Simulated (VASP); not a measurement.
# Al₂Cu: what the fields show

```xyz
3
Lattice="2.0303 2.0303 -2.8511 -2.0303 2.0303 2.8511 2.0303 -2.0303 2.8511" Properties=species:S:1:pos:R:3 pbc="T T T"
Cu   -0.0146    0.0238    2.8416
Al    2.0317    0.0032    1.3958
Al    0.0054    2.0287    1.4164
```

Space group P1; a structure from a database of computed crystals, not necessarily the ambient phase; changed on purpose from its base cell (atoms moved at random by about 0.05 A).

All numbers below come from VASP 6.6.1, Kohn-Sham DFT of a periodic cell, PBEsol, VASP PAW PBE potentials, recommended.

The density is the valence pseudo-density of a PAW calculation; it isn't the true density close to the nuclei.

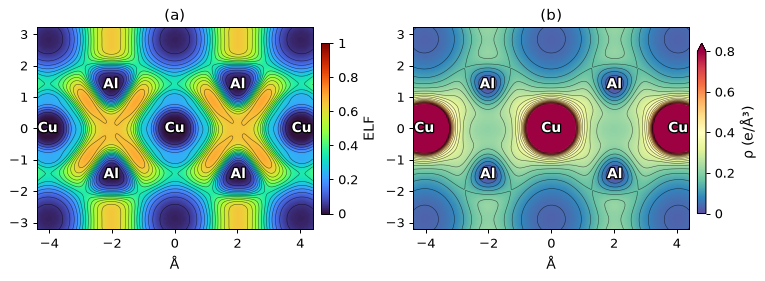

Figure 1. (a) ELF; (b) valence charge density (pseudo) on the (011) plane of the conventional cell.

Question: Interpret the plot.

Answer: Atoms in the plane: Cu and Al.
Al–Cu (2.46 Å): ρ is about 0.33 e/Å³ halfway; the ELF peaks at about 0.70 between the atoms.
Al–Cu (2.51 Å): ρ is about 0.31 e/Å³ halfway; the ELF peaks at about 0.70 between the atoms.
Between the atoms the lowest density in this plane is 0.03 e/Å³.

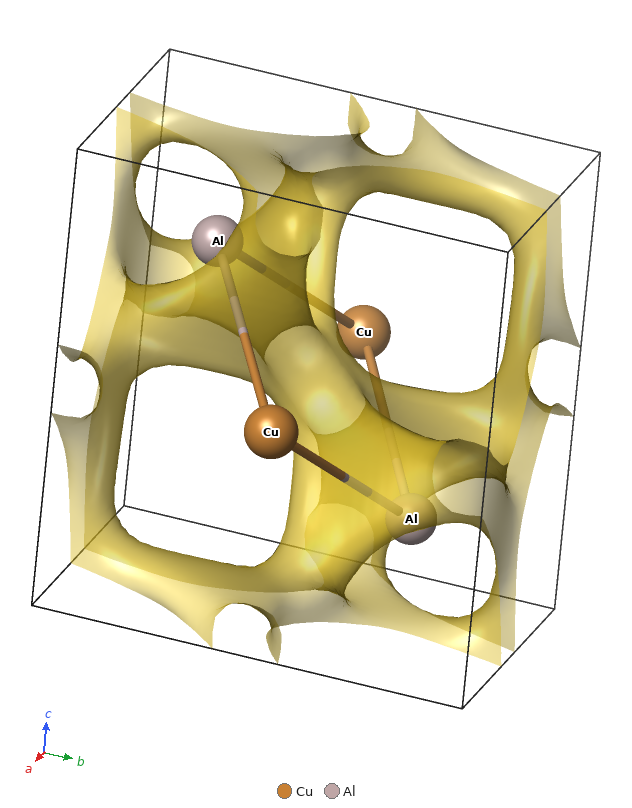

Figure 2. Isosurface of the electron localisation function at 0.6 (yellow), seen slightly off an axis. Only the valence region is drawn (cores and ρ < 0.01 e/Å³ removed). Sticks mark near contacts.

Question: Describe the localisation domains.

Answer: The ELF exceeds this value in one network that runs through the whole crystal, counted in one cell of 3 atoms. Any copies at cell faces, edges or corners count once.


Al–Cu (2.45 Å): the ELF peaks at about 0.70 between the atoms. Al–Cu (2.50 Å): the ELF peaks at about 0.70 between the atoms.

Cost: the PBEsol single point behind this (3 atoms in its input) took 6.9 min (wall time) on one MPI rank of Intel Xeon Platinum 8488C (Sapphire Rapids). Launch command: `mpirun -np 1 vasp_std > vasp.out`. The host was shared with other jobs, which can slow a run.
